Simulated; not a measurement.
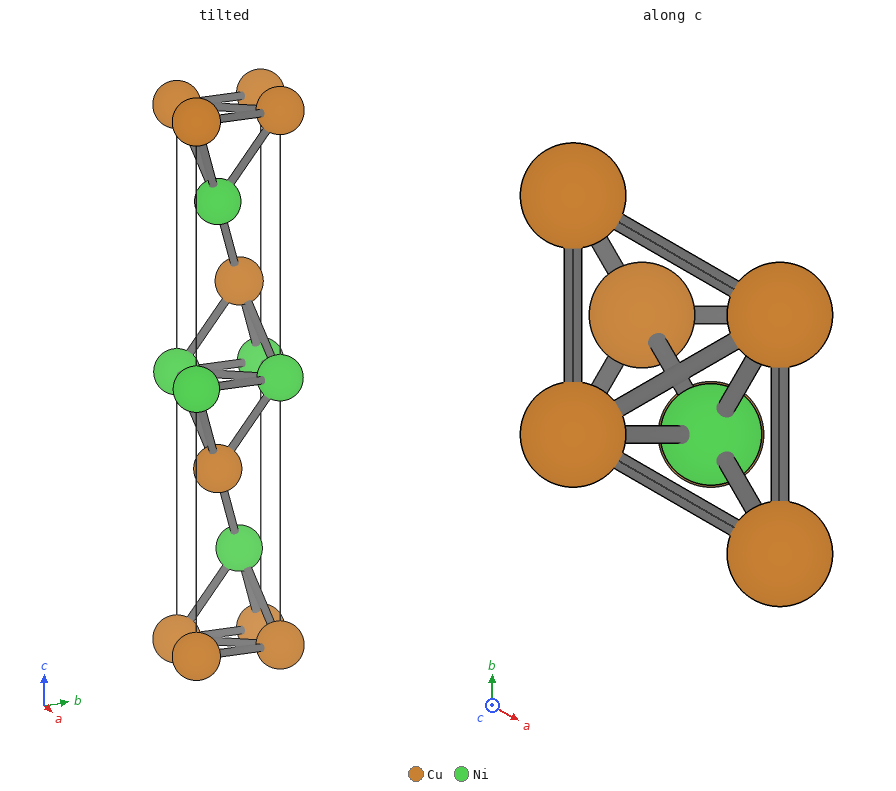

This ball-and-stick model is shown slightly off an axis and along the c axis. Atoms at the boundary of the conventional unit cell (the box) are drawn once for each face, edge or corner they touch. Cell: a = 2.51 Å, b = 2.51 Å, c = 12.41 Å, α = 90.00°, β = 90.00°, γ = 120.00°.

Origin of the cell: a structure listed in the Materials Project. Earlier steps of the study, as a rule a relaxation of our own, may have changed the cell and positions, so they can lie some per cent off the listed ones. A calculation with the program used it as input.

**Describe the crystal.**

The formula is CuNi. The structure has R-3m (No. 166) symmetry and a rhombohedral (trigonal R) lattice. Atoms per cell: 6 (3 Cu, 3 Ni). Around each Cu lie six Cu and six Ni in a cuboctahedral arrangement (about 2.5 Å to Cu, 2.5 Å to Ni). Each Ni atom is coordinated by six Cu and six Ni in a cuboctahedral arrangement (about 2.5 Å to Cu, 2.5 Å to Ni). The bonds build a three-dimensional framework.

Theory: DFT PBE, scalar-relativistic, plane waves, PAW. Numerical settings: plane waves to 420 eV, k-points about 0.12 Å⁻¹ apart, Gaussian smearing of 0.1 eV, no spin polarisation (a spin-restricted run, not always the ground state).

**Is it conducting or gapped at this level?**

No gap: in this calculation bands cross the Fermi level.

**State the Bader charges by element.**

Cu +0.05 e; Ni -0.05 e.

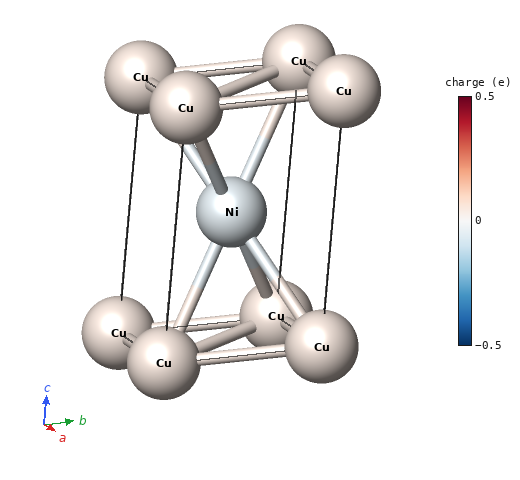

The atoms coloured by those charges. The run's cell of 2 atoms is drawn in a reduced setting, so axes and origin can differ from the first picture.

**Is the structure in equilibrium?**

Yes. All forces vanish to within 0.01 eV/Å. The pressure is 0.0 GPa, close to zero.

The PBE single point behind this (2 atoms in its input) took 4.1 min of wall time on one thread of Intel Xeon at 2.5 GHz (Skylake/Cascade Lake), with a peak memory of 1.1 GiB. Command: `dft run input.yaml --threads 1 --pin off --max-ram 2560MiB --backend cpu --events-out ev --progress --plain --runs-dir out`. The host was shared with other jobs. The program was a development build.
